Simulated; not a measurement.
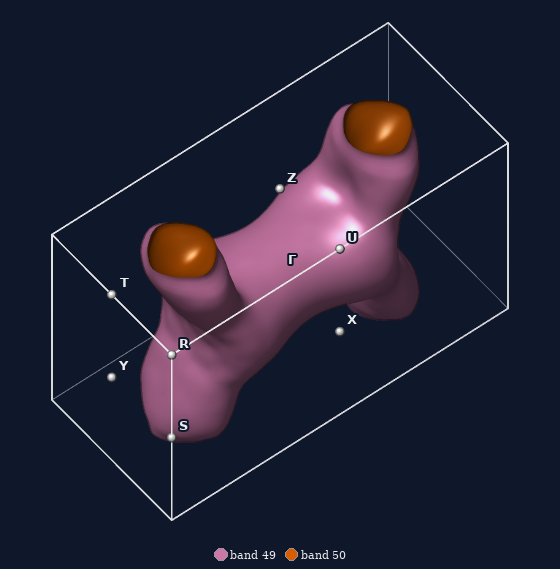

Constant-energy surfaces of ZrO2 in space group Pnma, 0.15 eV above the conduction-band minimum (one colour a band).

Theory: DFT PBE, scalar-relativistic, plane waves, PAW; levels and slopes on a dense k mesh at the converged density. No spin polarisation. k mesh for the levels: 12×24×16. The geometry was not relaxed (residual pressure 3 GPa). The cell comes from a database of computed structures, not from a measurement.

Masses come from a second pass at points close to the extrema; at the energies drawn a band may no longer be parabolic.

**Describe the band extrema that these surfaces surround.**

Band 49 forms the conduction edge; band 50 begins 0.11 eV higher (on the T–Z line). Within this energy: one minimum at Γ, principal masses 1.10, 1.50 and 2.99 mₑ; four equivalent minima away from the named points and lines, 0.11 eV above the edge, nearly flat in one direction, with masses 2.10 and 4.46 mₑ across.

**And the gap?**

The gap is indirect, 4.14 eV at this level of theory (semilocal functionals give gaps that are too small, and can reorder valleys that lie close).

Where one band's surface lies inside another's, the outer one hides all or part of it.

Spin-orbit coupling, left out here, can change the gap, its kind, the place of the band edges and the masses, since the compound holds Zr.

Time and hardware: the run behind this (12 atoms in its input) took 3.7 min on 4 threads of Arm Neoverse N1, with a peak memory of 2.7 GiB. Launch command: `dft run input.yaml --threads 4 --pin off --max-ram 9216MiB --backend cpu --events-out ev --progress --plain --runs-dir out`. The host was shared with other jobs. The program was a development build.
